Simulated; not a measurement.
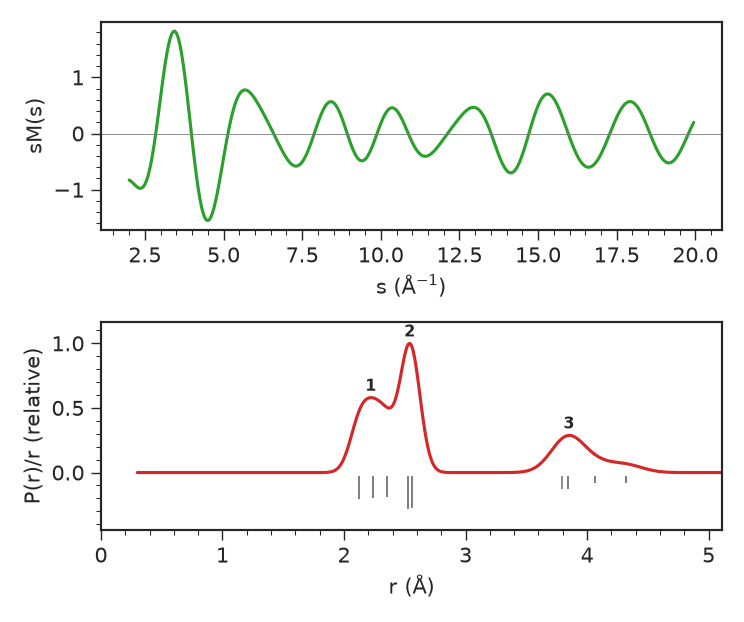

Simulated gas electron diffraction: reduced molecular intensity sM(s) from the Debye equation in the first Born approximation (top) and the radial distribution curve (bottom) of CuCl. Each pair of atoms contributes with weight ZᵢZⱼ/r (bars below the curve); damping constant 0.002 Å²; vibrational amplitudes assumed, not computed: 0.05 Å for bonds, 0.078 Å for bonds to H, 0.06 + 0.015 r up to 0.15 Å for other pairs. The geometry is the end point of an optimisation (DFT PBE, scalar-relativistic, plane waves, PAW); it may be a saddle point or a higher isomer.

Which pairs of atoms lie under the numbered peaks? Mark bonded pairs by – and others by ···.

Answer. Peak 1, 2.22 Å: Cu–Cl 2.12–2.35 Å (×9), not resolved
Peak 2, 2.54 Å: Cu–Cu 2.53–2.56 Å (×6)
Peak 3, 3.85 Å: Cu···Cl 3.79–3.85 Å (×7), Cl···Cl 4.06 Å (×3), not resolved; in its flanks Cl···Cl 4.32 Å

The PBE relaxation behind this (8 atoms in its input) took 87 s of wall time on 4 threads of Intel Xeon Platinum 8488C (Sapphire Rapids), with a peak memory of 1.7 GiB. The host was shared with other jobs. The program was a development build.
